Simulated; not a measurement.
**Band-structure calculation of BaSi2**

- system: BaSi2 (3 atoms in the cell)
- method: DFT, PBE, all-electron PAW with datasets made for the crystal, scalar-relativistic, no spin polarisation

The structure derives from an entry of the Crystallography Open Database. It belongs to a series of runs on one base structure; here: datasets made for the crystal in place of LAPW. Figures and captions count atoms from 1; the log counts them from 0 in places.

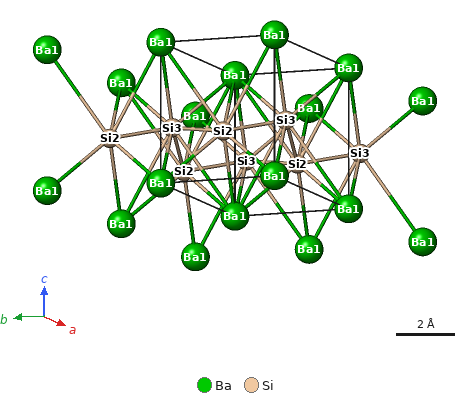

**Figure 1.** The structure (ball-and-stick view of the cell of the calculation, repeated 2 × 2 × 1, seen at an oblique angle; atoms are numbered from 1 in the order of the input).

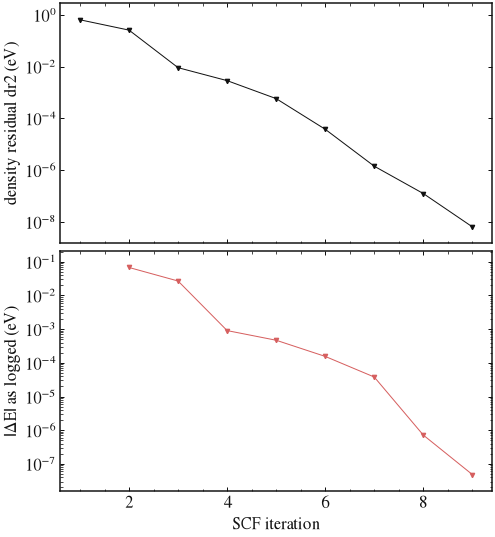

**Figure 2.** Convergence of the self-consistent field: density residual dr2 and size of the energy change against the SCF iteration. The residual falls at every step.

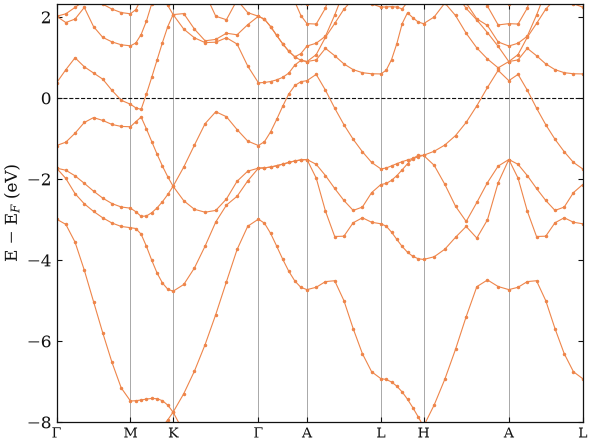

**Figure 3.** Band structure along Γ–M–K–Γ–A–L–H–A–L, with energies from the Fermi level. Bands cross the Fermi level: a metal at this level of theory.

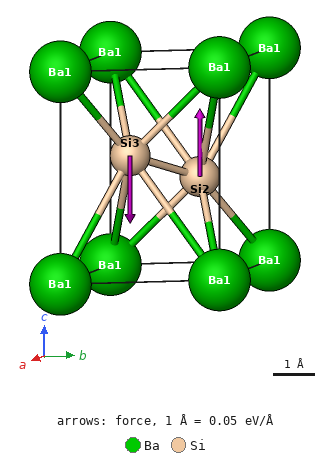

**Figure 4.** Forces on the atoms as pink arrows (ball-and-stick view of the cell of the calculation, seen slightly off an axis; atoms are numbered from 1 in the order of the input). The largest act on Si2, Si3 (0.09 eV/Å). The geometry is not a stationary point of this energy.

These pictures come from the run below.

Input
```yaml
crystal:
  lattice:
    - [4.0469979176, 0.0, 0.0]
    - [-2.0234989588, 3.5048030057, 0.0]
    - [0.0, 0.0, 5.33]
  atoms:
    - { symbol: Ba, position: [0.0, 0.0, 0.0] }
    - { symbol: Si, position: [0.3333333333, 0.6666666667, 0.432] }
    - { symbol: Si, position: [0.6666666667, 0.3333333333, 0.568] }
kpoints:
  mp_grid: { grid: [9, 9, 6] }
  band_path:
    path:
      - [0.0, 0.0, 0.0]
      - [0.5, 0.0, 0.0]
      - [0.3333333333, 0.3333333333, 0.0]
      - [0.0, 0.0, 0.0]
      - [0.0, 0.0, 0.5]
      - [0.5, 0.0, 0.5]
      - [0.3333333333, 0.3333333333, 0.5]
      - [0.0, 0.0, 0.5]
      - [0.5, 0.0, 0.5]
    npoints: 8
scf:
  occupations: { method: fermi_dirac, width: 0.05 }
hamiltonian:
  xc: pbe
  pseudopotentials: { kind: all_electron, datasets: crystal }
output:
  forces: true
  stress: true
  eigenvalues: true
  efg: { contact_densities: true }
```

What the program printed
```
hamiltonian.pseudopotentials.datasets: crystal makes datasets for this crystal and solves the spheres of its atoms anew in each pass: cutoff 220.0 eV, the density's 880.0 eV; recipe ac044348f47c.33, for an error of 0.50 meV an atom under PBE, 1.5 meV for the cell; an energy difference from a run of another recipe may be off by several times the error for the cell, under r2SCAN by more, where some 0.1 meV an atom stays at smaller errors; Si in spheres of 1.222 Å, 4 of its electrons in bands; Ba in spheres of 1.376 Å, 10 of its electrons in bands
band count auto-derived: 14 (N_el = 18.0; filled up to band 9; 13 by the electrons, moments and atoms)
Ba: output.efg is read without spin–orbit coupling, which moves field gradients at and beside such atoms by some per cent and up to a factor of two; PAW files take it under magnetization.noncollinear and magnetization.spin_orbit
Engine: dft, x86_64-unknown-linux-gnu
Pseudopotentials: kind: all_electron
Pseudopotential: Ba, paw, valence charge 10, recommended cutoff 220 eV (normal), crystal/all_electron/pbe/scalar/gaussian/Ba, Koelling and Harmon's equation, gaussian nucleus
Pseudopotential: Si, paw, valence charge 4, recommended cutoff 220 eV (normal), crystal/all_electron/pbe/scalar/gaussian/Si, Koelling and Harmon's equation, gaussian nucleus
Functional definition: PBE
  parameter kappa = 0.804
  parameter beta = 0.06672455060314922
  exchange = pbe_x(kappa = kappa, mu = beta*pi^2/3)
  correlation = pbe_c(beta = beta)
Crystal: 3 atoms, lattice volume = 75.600 Å³
Basis set: ecut = 220 eV, 565 PW (Γ), exchange–correlation on 40×40×54 points (8 copies of the dense FFT grid, shifted against one another)
Bands: 14, of which v1, the nominal top of the filled ones, is band 9 counted from 1 (8 counted from 0)
Symmetry: 12 space group operations
Space group: P-3m1 (ITA 164), of the structure as read, at distance tolerance 4.2e-5 Å
k-points: 62 of 486
Non-local potential: Ba, projectors of the file, l = 0: 2, l = 1: 2, l = 2: 2, l = 3: 2
Non-local potential: Si, projectors of the file, l = 0: 1, l = 1: 1
PAW form: soft (Blöchl's): semilocal exchange-correlation on the pseudo side does not see the compensation charge
PAW one-centre angular grid: Ba, 194 points (default); XC on its mesh's 1851 points in the sphere
PAW one-centre angular grid: Si, 110 points (default); XC on its mesh's 1961 points in the sphere
Initial density: superposition of atomic densities (neutral atoms: chi_scale 0, normalization atom)
Initial wavefunctions: pseudopotential atomic-orbital guess
Functional: x = pbe(κ = 0.804, μ = 0.2195149727645171), c = pbe(β = 0.06672455060314922)
iter 1 solved again at ethr=3.51e-3 eV; its pass at ethr=1.00e-1 eV (dr2=6.33e-1 eV) is discarded
SCF iter   1: F=—  HF=-237158.022681 eV  |F-HF|=—  |Δ(HF+E_count)|=         —  Δρ=2.71e-2  dr2=6.39e-1  ethr=3.51e-3  ⟨swp⟩=4.6  Hψ=5858  notcnv=0
preconditioner: auto → Kerker (q_TF=auto, 2.148 Å⁻¹)  [metal: Δε(μ)=0.034 eV  Ē_g=10.244 eV  σ=0.050 eV  W_gap=0.16  n_scr=20 (ndim 8)  ℏωp=17.1 eV  f_vac=0.003  D(μ)=0.65/eV (n_scr^D=2)]
SCF iter   2: F=—  HF=-237157.955075 eV  |F-HF|=—  |Δ(HF+E_count)|=   6.76e-2  Δρ=1.67e-2  dr2=2.55e-1  ethr=3.51e-3  ⟨swp⟩=2.0  Hψ=1736  notcnv=0
iter 3 solved again at ethr=5.00e-5 eV; its pass at ethr=1.42e-3 eV (dr2=9.01e-3 eV) is discarded
SCF iter   3: F=—  HF=-237157.928268 eV  |F-HF|=—  |Δ(HF+E_count)|=   2.68e-2  Δρ=3.09e-3  dr2=9.03e-3  ethr=5.00e-5  ⟨swp⟩=3.9  Hψ=4765  notcnv=0  defer=25
SCF iter   4: F=—  HF=-237157.929174 eV  |F-HF|=—  |Δ(HF+E_count)|=   9.06e-4  Δρ=1.65e-3  dr2=2.85e-3  ethr=5.00e-5  ⟨swp⟩=2.2  Hψ=1509  notcnv=0  defer=10
SCF iter   5: F=—  HF=-237157.929642 eV  |F-HF|=—  |Δ(HF+E_count)|=   4.68e-4  Δρ=7.41e-4  dr2=5.76e-4  ethr=1.58e-5  ⟨swp⟩=2.2  Hψ=2103  notcnv=0  defer=9
SCF iter   6: F=—  HF=-237157.929797 eV  |F-HF|=—  |Δ(HF+E_count)|=   1.55e-4  Δρ=1.86e-4  dr2=3.77e-5  ethr=3.20e-6  ⟨swp⟩=3.3  Hψ=1646  notcnv=0  defer=5
SCF iter   7: F=—  HF=-237157.929835 eV  |F-HF|=—  |Δ(HF+E_count)|=   3.79e-5  Δρ=4.37e-5  dr2=1.41e-6  ethr=2.09e-7  ⟨swp⟩=4.0  Hψ=2182  notcnv=0  defer=2
SCF iter   8: F=—  HF=-237157.929836 eV  |F-HF|=—  |Δ(HF+E_count)|=   7.17e-7  Δρ=1.08e-5  dr2=1.24e-7  ethr=7.83e-9  ⟨swp⟩=3.3  Hψ=1747  notcnv=0  defer=1
SCF iter   9: F=-237157.929836 eV  HF=-237157.929836 eV  |F-HF|=1.05e-9  |Δ(HF+E_count)|=   4.83e-8  Δρ=3.01e-6  dr2=6.40e-9  ethr=6.87e-10  ⟨swp⟩=3.5  Hψ=1886  notcnv=0  defer=2
SCF 1 converged in 9 iterations: F = -237157.929835 eV  dr2 = 6.40e-9
  Residual-converged pass: ⟨swp⟩=4.8  Hψ=2622  notcnv=0  max |occ|·‖R‖ = 6.4e-6 eV (tolerance 6.5e-6 eV)  dr2=6.89e-9  dr2_onsite=2.57e-9  max |Δocc| = 6.5e-9
  greatest PAW one-centre occupation: 0.950 electrons in one spin orbital (limit 2), on the Ba atom at site 0 (counted from 0), in its partial waves of l = 0
NSCF: frozen V_eff on 65 k-points
SCF converged after 9 iterations
Free energy (F): -237157.929835 eV
Harris-Foulkes:  -237157.929835 eV  (|F-HF|=1.05e-9)
Internal energy: -237157.921901 eV  (E = F + TS)
E sigma→0 (E₀):  -237157.925868 eV
Entropy (-TS):   -0.007934 eV (-2.645 meV/atom)
Past the cutoff: the bands carry plane waves up to 1.75 times it, of which those up to 1.5 times it add -0.000131 eV an atom, each by itself; the spheres take 0.000038 eV an atom off the energy for waves past 1.75 times it
By the cutoff:   a pressure is off by up to 0.004 GPa (1.2 times the spheres' own share and the shells' term, over an atom's volume, and 0.004 GPa: a bound that held against runs at twice the plane waves)
Past the cutoffs: a stress includes 0.0002 GPa for waves and charges beyond them, in addition to the slope of what the spheres take
In the spheres:  the bands' charges fall short by 2.2e-6 e at most (sound up to 1e-3)
Fermi energy:    11.058192 eV
--- Per-component energies (eV) ---
  E_band       = 20.793428
  E_kinetic    = 300.381763
  E_local      = -211.850010  (includes V_loc(G=0)·N_el)
  E_nonlocal   = -17.915129
  E_hartree    = 93.900011
  E_xc         = -223.030769
  E_vxc        = -281.589355  (∫ρ·V_xc dr)
  E_paw        = -237500.197393  (= ΣΔE_a)
  E_vpaw       = -1210.223376  (= ΣTr[D̂ρ^β])
  E_ewald      = -853.400233
  E_smearing   = -0.007934  (= −TS)
  E_closure    = 1254.189860  (closes the sum)
  Σ components = -237157.929835   (vs F -237157.929835, Δ=0.00e0)
  The terms above E_closure are by the made datasets' own strengths, without shells solved beside the bands.
--- Forces (eV/Å), atoms counted from 1 ---
  atom   1  Ba     0.00000000     0.00000000     0.00000000
  atom   2  Si    -0.00000000    -0.00000000     0.08601626
  atom   3  Si    -0.00000000     0.00000000    -0.08601626
  max |Σ_I F_I| component: 9.25e-18 eV/Å
--- Stress (GPa, compression-positive) ---
        0.975408       0.000000      -0.000000
        0.000000       0.975408       0.000000
       -0.000000       0.000000       0.774594
  P = ⅓ Tr σ = 0.9085 GPa (9.085 kbar)
--- PAW observables at the nuclei: V_zz in 10²¹ V/m², potentials from the cell's mean, atoms counted from 1 ---
  atom   1  Ba V_zz =    -0.639184   η = 0.0000   by run symmetry: allowed
            electrostatic potential = -9623.235216 V   contact ρ = 2065110.765033 e/Å³
  atom   2  Si V_zz =    -2.400645   η = 0.0000   by run symmetry: allowed
            electrostatic potential = -1361.275783 V   contact ρ = 12822.170777 e/Å³
  atom   3  Si V_zz =    -2.400645   η = 0.0000   by run symmetry: allowed
            electrostatic potential = -1361.275783 V   contact ρ = 12822.170777 e/Å³
--- Band table (eV; the first three rows and the last of 62) ---
  k-point 0: bands = ["-16.7166", "-2.2348", "-1.5671", "-1.5671", "0.1303", "8.0678", "9.3267", "9.3267", "9.8854", "11.4335", "13.0765", "13.0765"]
  k-point 1: bands = ["-16.7158", "-2.3716", "-1.5653", "-1.5653", "0.3914", "7.5127", "9.3746", "9.3746", "10.4215", "11.4903", "12.6791", "12.6791"]
  k-point 2: bands = ["-16.7141", "-2.5942", "-1.5618", "-1.5618", "0.8954", "6.6937", "9.4806", "9.4806", "11.2418", "11.7268", "12.1623", "12.1623"]
  k-point 61: bands = ["-16.6011", "-2.2474", "-2.2474", "-2.0560", "2.9523", "2.9523", "7.0723", "9.6434", "9.6434", "12.8932", "14.1477", "14.1477"]
```

Key numbers

- outcome: converged
- space group (tolerance 0.01 Å): P-3m1 (164)
- electrons in bands: 18
- free energy: −237157.9298 eV
- Fermi energy: 11.058 eV
- pressure: 0.91 GPa
- field gradient V_zz (10²¹ V/m²): Ba −0.64, Si −2.40, Si −2.40
- electronic character: metal
- largest force (length of the vector): 0.086 eV/Å
- hardware: 1 thread of an x86-64 CPU, shared host
- wall time: 12 s
- peak memory: 0.52 GiB

Warnings of the run: the field gradients leave out spin–orbit coupling.
